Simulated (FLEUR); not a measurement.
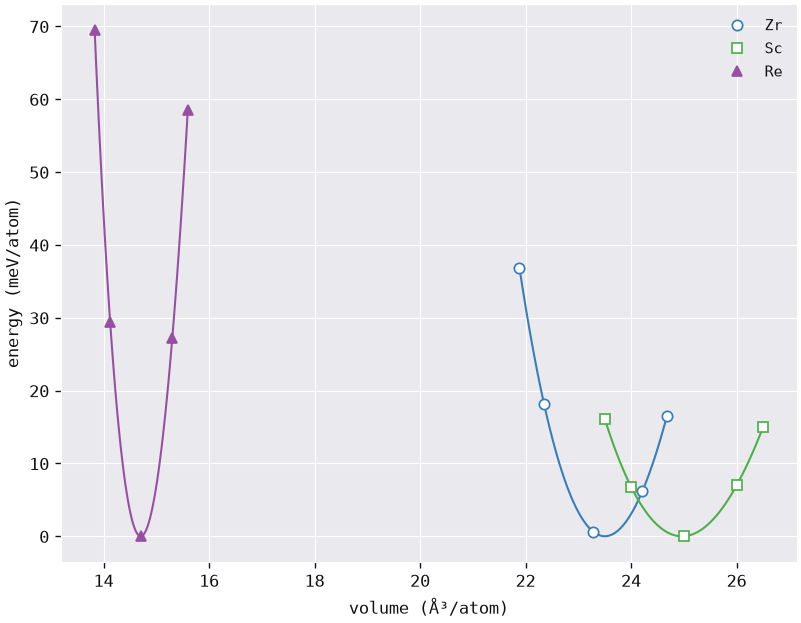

The picture above shows the energy against volume, with one curve for each element, for Re, Sc and Zr (all in space group P6_3/mmc (No. 194)).

How it was computed, with FLEUR MaX-R8.1 (later development tree): all-electron LAPW DFT, no spin polarisation; energies at scaled volumes of the given cell, shape and fractions fixed, counted from the fit's minimum, third-order Birch-Murnaghan fit. Level: r2SCAN.

```
       setting         value
   occupations   Fermi–Dirac
smearing width       0.05 eV
    potentials  all electron
```

Settings that differ: Zr: k mesh 9×9×5; Sc: k mesh 9×9×5; Re: k mesh 11×11×6.

Tabulate the plotted points.

Zr:
| volume (Å³/atom) | energy (meV/atom) |
| --- | --- |
| 21.88 | 36.85 |
| 22.35 | 18.19 |
| 23.28 | 0.64 |
| 24.21 | 6.16 |
| 24.68 | 16.47 |

Sc:
| volume (Å³/atom) | energy (meV/atom) |
| --- | --- |
| 23.50 | 16.10 |
| 24.00 | 6.77 |
| 25.00 | 0.01 |
| 26.00 | 7.01 |
| 26.50 | 14.99 |

Re:
| volume (Å³/atom) | energy (meV/atom) |
| --- | --- |
| 13.83 | 69.53 |
| 14.13 | 29.42 |
| 14.71 | 0.01 |
| 15.30 | 27.18 |
| 15.60 | 58.45 |

Note: the atomic fractions, and in a volume scan the shape, are frozen while scaling, which makes layered, chain and framework solids too stiff.
